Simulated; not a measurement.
Structure data:

```cif
data_structure
_symmetry_space_group_name_H-M 'R -3 c :H'
_symmetry_Int_Tables_number 167
_cell_length_a 5.1859
_cell_length_b 5.1859
_cell_length_c 13.7398
_cell_angle_alpha 90.000
_cell_angle_beta 90.000
_cell_angle_gamma 120.000
_cell_volume 320.01
loop_
_atom_site_label
_atom_site_type_symbol
_atom_site_symmetry_multiplicity
_atom_site_Wyckoff_symbol
_atom_site_fract_x
_atom_site_fract_y
_atom_site_fract_z
_atom_site_occupancy
Ti1 Ti 12 c 0.33333 0.66667 0.01167 1
O1 O 18 e 0.31700 0.00000 0.25000 1
```

### What does this file describe?

The stoichiometry is Ti2O3. It takes space group R-3c (No. 167) on a rhombohedral (trigonal R) lattice. Prototype: corundum. The cell comprises 6 formula units: 12 Ti, 18 O. About every Ti there are six O and one Ti (2.03 to 2.10 Å to O, 2.61 Å to Ti). Each O has four Ti at 2.03 to 2.10 Å. Not all metal-metal contacts are counted. The bonds build a three-dimensional framework.

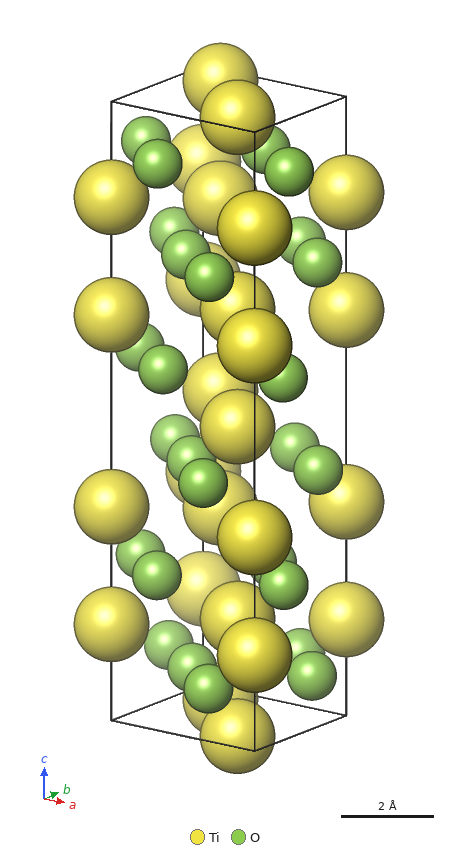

View slightly off an axis, drawn as a spheres-only model. The wireframe shows the conventional unit cell. Colours: titanium yellow, oxygen green.

The picture shows a structure as deposited in the Crystallography Open Database, scaled to 102.2 % of the listed volume; the geometry isn't optimised. An electronic-structure calculation with the program was run on it.

At this level of theory the cell isn't at rest (stretched, at -8 GPa), so its distances can differ from those at equilibrium, the more so the softer the solid.

Time and hardware: the run behind this (10 atoms in its input) took 2.2 min on one thread (processor not recorded). The program was a development build.
